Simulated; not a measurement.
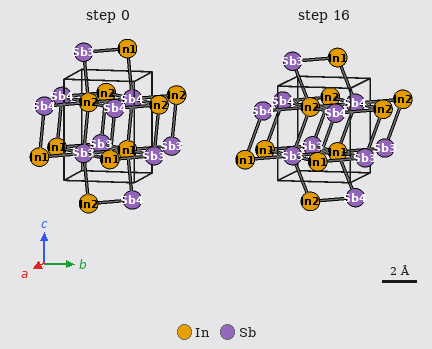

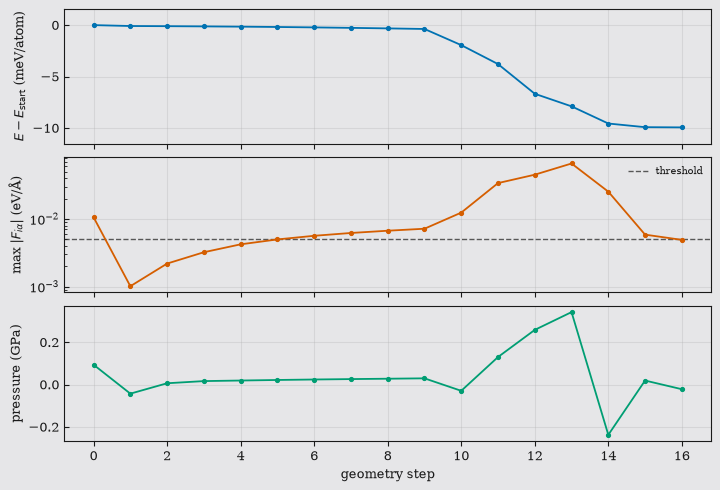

First and last geometry of a relaxation of a crystal of InSb (set up in Cmcm), with the history of the run. The picture is a ball-and-stick view of the cell of the calculation, seen slightly off an axis.

Level of theory: DFT PBE, scalar-relativistic, plane waves, PAW. Settings: plane-wave cutoff 420 eV; k-point mesh 10 × 10 × 8; occupations gaussian; smearing width 0.1 eV; no spin polarisation; cell and atoms relaxed; force threshold 0.005 eV/Å; at most 80 steps.

Question: Did the run converge, and what did it change?

Answer: The run was cut off at its time limit before it had confirmed the relaxation, so the last structure need not be the relaxed one. The largest moves relative to the cell, 0.48 Å, are those of In1 and In2. In1 goes along [1 −1 0]. Largest moves by element: In 0.48 Å, Sb 0.41 Å. The drawn cell changes as follows: a = b 4.345 → 4.456 Å (+2.6 %), c 6.127 → 5.717 Å (−6.7 %), γ 90.3° → 93.2°; the volume changes by −2.0 %. Among the contacts that change: In1–Sb3 3.095 → 3.323 Å, In1–Sb3 (another image) 3.068 → 3.154 Å, In1–Sb4 3.083 → 3.119 Å. Bond angles that change, for instance: Sb4–In1–Sb4 167.0° → 132.8°, In2–Sb3–In2 167.0° → 132.8°, Sb3–In1–Sb4 83.5° → 66.4°. The space group stays Cmcm (No. 63). The energy falls by 9.9 meV per atom in 16 geometry steps. The largest force component goes from 0.011 to 0.0049 eV/Å. Pressure: 0.09 GPa at the start and −0.02 GPa at the end. Cost: 24 min on 1 thread of AMD EPYC 7571, on a shared host, peak memory 0.75 GiB.
